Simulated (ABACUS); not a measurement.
# A series of single points on BaO

System: BaO (2 atoms in the cell).
Method: Kohn-Sham DFT of a periodic cell, PBE, PseudoDojo NC SR 0.4.1 PBE standard, no spin polarisation (ABACUS 3.10.1).

The 7 runs differ only in the geometry, by an even scaling of the cell at fixed fractional positions. The structure derives from an entry of the Crystallography Open Database.

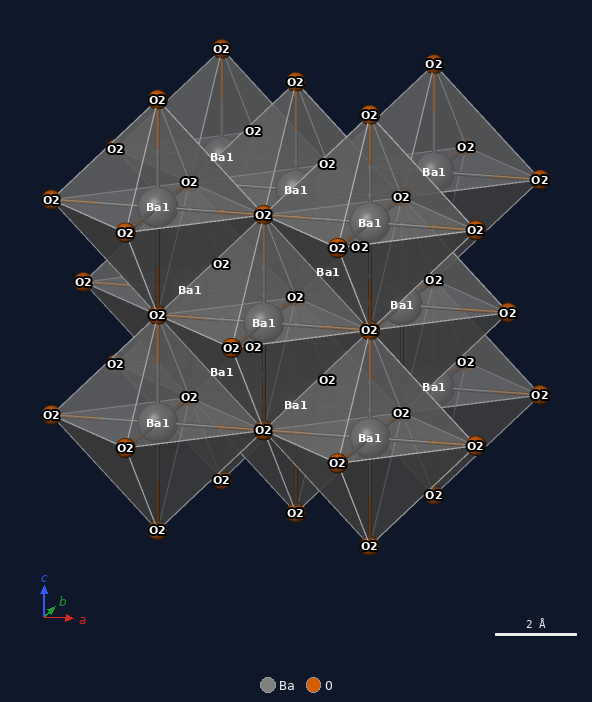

Figure 1. The structure of run 4 (polyhedral view of the cell 4 times as large as that of the calculation, set on its symmetry axes, seen slightly off an axis; polyhedra are completed across the faces of the cell; atoms are numbered from 1 in the order of the input).

### Input of run 4
```
INPUT_PARAMETERS
suffix              BaO
calculation         scf
basis_type          pw
pseudo_dir          ./
symmetry            1
dft_functional      pbe
ecutwfc             84
pseudo_rcut         10
nspin               1
nbands              12
ks_solver           dav
smearing_method     fd
smearing_sigma      0.00367493
scf_thr             1e-08
scf_nmax            100
mixing_type         broyden
mixing_beta         0.7
cal_force           1
cal_stress          1
kpar                4
```

### File STRU of run 4
```
ATOMIC_SPECIES
Ba 137.3270 Ba.upf
O 15.9990 O.upf

LATTICE_CONSTANT
1.8897261246

LATTICE_VECTORS
0.0000000000 2.7500000000 2.7500000000
2.7500000000 0.0000000000 2.7500000000
2.7500000000 2.7500000000 0.0000000000

ATOMIC_POSITIONS
Direct

Ba
0.0
1
0.0000000000 0.0000000000 0.0000000000 1 1 1

O
0.0
1
0.5000000000 0.5000000000 0.5000000000 1 1 1
```

### File KPT of run 4
```
K_POINTS
0
Gamma
8 8 8 0 0 0
```

Command:
```bash
OMP_NUM_THREADS=1 mpirun -np 4 abacus > log
```

Run 2 differs from it as follows:
```diff
-0.0000000000 2.7500000000 2.7500000000
-2.7500000000 0.0000000000 2.7500000000
-2.7500000000 2.7500000000 0.0000000000
+0.0000000000 2.7128332818 2.7128332818
+2.7128332818 0.0000000000 2.7128332818
+2.7128332818 2.7128332818 0.0000000000
```

### Results, with one run withheld

| run | volume per atom (Å³) | free energy per atom, from the lowest run given (meV) | pressure (GPa) | gap on the mesh (eV) |
| --- | --- | --- | --- | --- |
| 1 | 19.549 | 63.17 | 9.82 | 1.69 |
| 2 | 19.965 | ? | ? | ? |
| 3 | 20.381 | 23.53 | 5.57 | 1.86 |
| 4 | 20.797 | 11.42 | 3.76 | 1.94 |
| 5 | 21.213 | 3.76 | 2.14 | 2.01 |
| 6 | 21.629 | 0.09 | 0.68 | 2.07 |
| 7 | 22.045 | 0.00 | −0.63 | 2.13 |

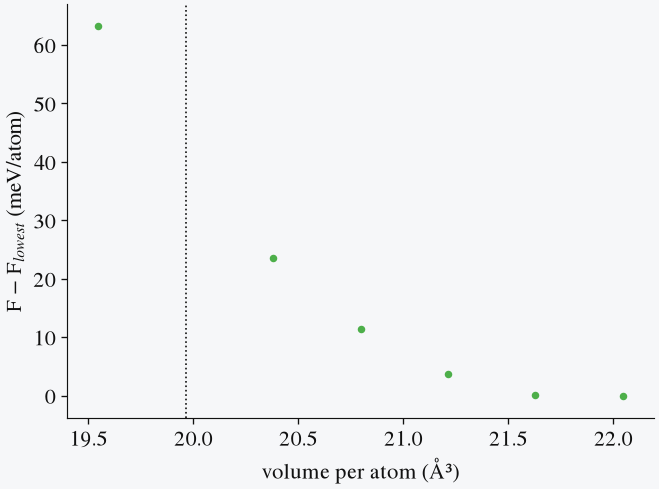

Figure 2. Free energy per atom of the runs given; the dotted line marks run 2.

What should run 2 give?

A cubic polynomial in V^(−2/3) (the Birch–Murnaghan form), fitted to the 6 runs given, misses them by under 0.01 meV per atom. With x = V^(−2/3) − 0.13176 Å⁻², it reads F = 8.9506 + 4938.2 x + 6.5919e+05 x² + 1.5447e+06 x³ (meV per atom). At run 2 it gives 40.59 meV per atom, and the run itself gives 40.59. The slope of the fit gives a pressure −dF/dV of 7.60 GPa there, and the run prints 7.58 GPa. The fit has its minimum at 21.846 Å³ per atom, where V d²F/dV² gives 68.5 GPa: the bulk modulus at this level, since symmetry fixes the shape and the positions. The gap on the mesh goes, without turning, from 1.69 eV in run 1 to 2.13 eV in run 7; run 2 has 1.78 eV. These are gaps of this functional on this mesh, which can miss the band edges; they aren't the measured gap.

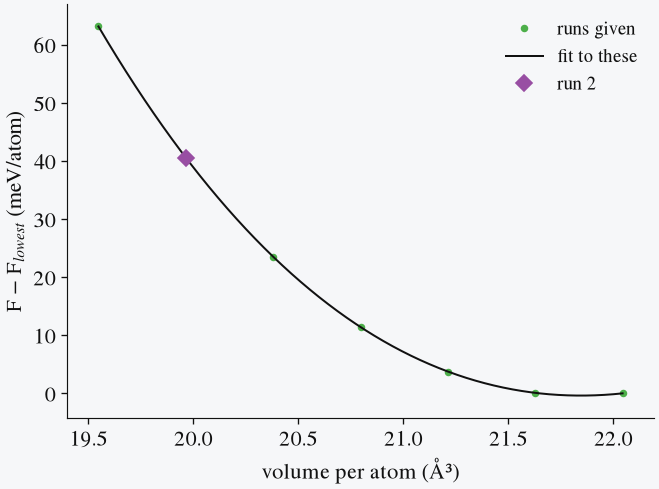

Figure 3. The fit and the withheld run.

### Some lines of the output (run 2)
```
[...]
 E_Fermi        0.8812381616         11.9898602927
 E_Fermi        0.7411832533         10.0843155068
 E_Fermi        0.8058709388         10.9644366206
 E_Fermi        0.7695723645         10.4705691804
 E_Fermi        0.7695205413         10.4698640891
 E_Fermi        0.7701381585         10.4782672030
 E_Fermi        0.7694171267         10.4684570620
 E_Fermi        0.7701336543         10.4782059203
 E_KS(sigma->0) -89.4546839070       -1217.0934139241
 E_Fermi        0.7701366174         10.4782462349
 final etot is -1217.0934139 eV
 EFERMI = 10.478246235 eV
 TOTAL-PRESSURE: 75.790585 KBAR
 !FINAL_ETOT_IS -1217.0934139243704522 eV
```

Time and hardware: 7 timed runs behind this (PBE equation of state; inputs of 2 atoms) took 8.1 to 9.2 s of wall time each (median 8.5 s), on 4 MPI ranks of Intel Xeon Platinum 8488C (Sapphire Rapids). The hosts were shared with other jobs.
